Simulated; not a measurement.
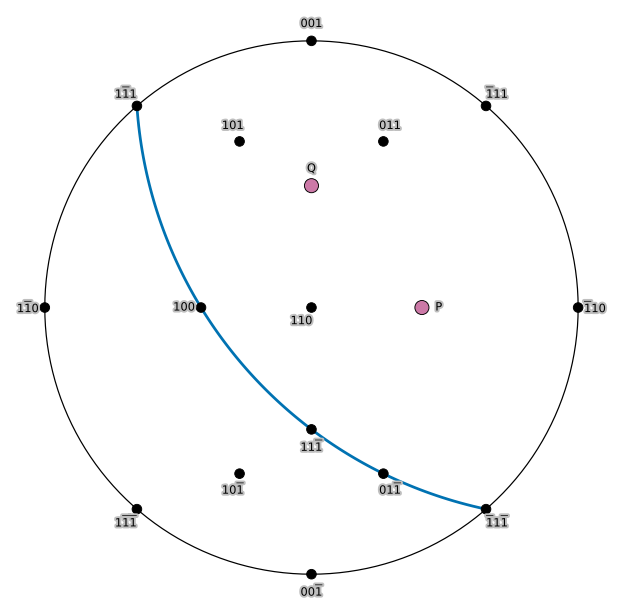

For GeBr2, the input geometry of an electronic-structure calculation (not necessarily at equilibrium): stereographic projection of plane normals (upper hemisphere) centred on (1 1 0). All values are computed from the atomic coordinates in the standard setting (tolerance 0.002 Å).

a = 6.686 Å, b = 6.686 Å, c = 4.093 Å, α = 90.00°, β = 90.00°, γ = 90.00°.

Question: Index the poles marked P, Q.

Answer: P is (0 1 0), 45.0° from the centre; Q is (1 1 1), 49.1° from the centre.

Question: Which zone does the coloured great circle trace?

Answer: The zone [0 1 1]: its poles satisfy k + l = 0.

Question: What is the angle between the normals of (−1 1 −1) and (1 1 1), and what are their d_hkl = 1/|g|?

Answer: 124.9°; d = 3.094 Å and 3.094 Å.

Timing: the PBEsol single point behind this (18 atoms in its input) took 9.6 s on 4 threads (processor not recorded). The program was a development build.
